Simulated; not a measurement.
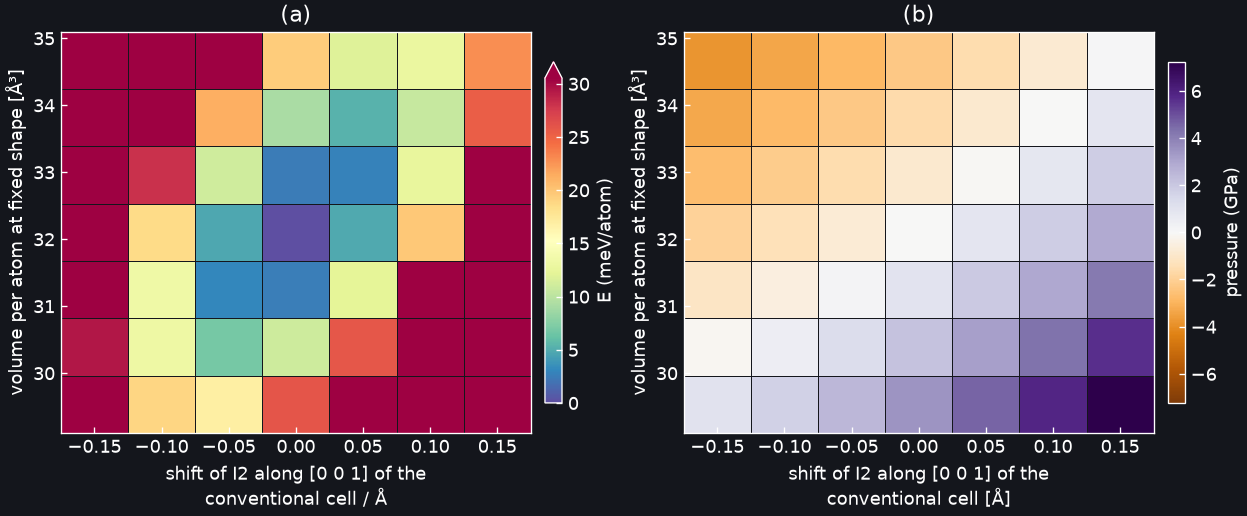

MgI2 (P-3m1, No. 164; 3 atoms in the cell). The energy is mapped over a free internal coordinate and the cell. Coordinates scanned: (1) shift of I2 along [0 0 1] of the conventional cell, Cartesian (0 0 1), its symmetry partners moved as symmetry demands (measured in the relaxed cell); (2) volume per atom at fixed shape. Nothing is relaxed (all other coordinates fixed). The scan uses a 7 × 7 grid. Points are written as (first, second). Energies are in meV/atom, from the lowest grid point. Theory: DFT LDA, scalar-relativistic, plane waves, PAW. Settings: cutoff 520 eV, k-mesh 6×6×4 in the order of the run's cell vectors, gaussian smearing 0.05 eV, no spin polarisation.

Panel (a) is the energy; panel (b) is the computed pressure, in GPa.

The picture shows one coloured cell a grid point, one colour for all values above the top of the scale.

> How does the pressure vary over the map, and what is it at the lowest grid point?

It runs from −3.8 GPa at (−0.15 Å, 34.67 Å³) to 7.2 GPa at (0.15 Å, 29.53 Å³). At the lowest grid point, (0.00 Å, 32.10 Å³), it is 0.0 GPa. The pressure is minus the slope of the energy with volume, so it vanishes at the true minimum, which need not be a grid point.

| second ↓, first → | −0.15 | −0.10 | −0.05 | 0.00 | 0.05 | 0.10 | 0.15 |
| --- | --- | --- | --- | --- | --- | --- | --- |
| 34.67 | −3.8 | −3.4 | −2.9 | −2.3 | −1.6 | −0.8 | 0.1 |
| 33.81 | −3.3 | −2.8 | −2.3 | −1.6 | −0.9 | 0.0 | 0.9 |
| 32.96 | −2.7 | −2.2 | −1.6 | −0.9 | −0.1 | 0.8 | 1.8 |
| 32.10 | −2.0 | −1.4 | −0.8 | 0.0 | 0.9 | 1.8 | 2.9 |
| 31.25 | −1.1 | −0.5 | 0.2 | 1.0 | 1.9 | 3.0 | 4.2 |
| 30.39 | −0.1 | 0.5 | 1.3 | 2.2 | 3.2 | 4.3 | 5.6 |
| 29.53 | 1.0 | 1.7 | 2.5 | 3.5 | 4.6 | 5.8 | 7.2 |

Cost: the run behind this (3 atoms in its input) took 3.7 min on one thread of Arm Neoverse V1. Command: `dft run input.yaml --threads 1 --pin off --max-ram 2048MiB --backend cpu --events-out ev --progress --plain --runs-dir out`. The host was shared with other jobs. The program was a development build.
